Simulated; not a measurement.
Convergence test: the plane-wave cutoff (density cutoff scaled with it) is varied and all else is held.
- system: NbP$_{2}$ (C2/m, 6 atoms in the cell)
- method: DFT PBEsol, scalar-relativistic, plane waves, PAW; 12×12×6 k-mesh, Gaussian smearing of 0.1 eV
ΔE is the free energy less its value at the largest setting, 850 eV.
Dashed lines or grey bands mark the tolerance: 1 meV/atom.
The atoms sit off their equilibrium sites.
Values: 150 eV, 200 eV, 250 eV, 300 eV, 350 eV, 380 eV, 420 eV, 460 eV, 520 eV, 600 eV, 700 eV and 850 eV.

**How do the results converge (to 1 meV/atom)?**

The free energy is within 1 meV/atom of the largest setting's value from 420 eV on. It is off by 5100 meV/atom at 150 eV, 39 meV/atom at 300 eV and 1.8 meV/atom at 380 eV (always above it). The smaller bases give higher energies, which fall towards the limit as the basis grows.

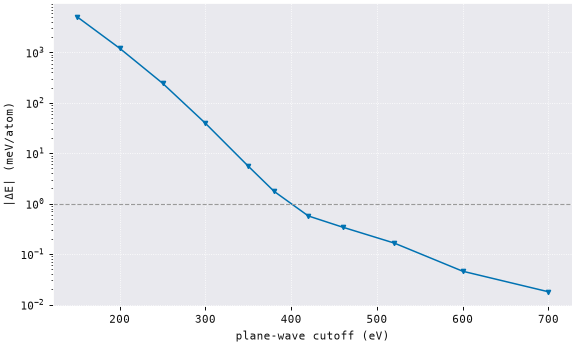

Time and hardware: 12 timed runs behind this (PBEsol single point; inputs of 6 atoms) took 13 s to 2.1 min of wall time each (median 43 s), on one thread of Arm Neoverse V2 or Intel Xeon Platinum 8259CL (Skylake/Cascade Lake). The hosts were shared with other jobs. The program was a development build.
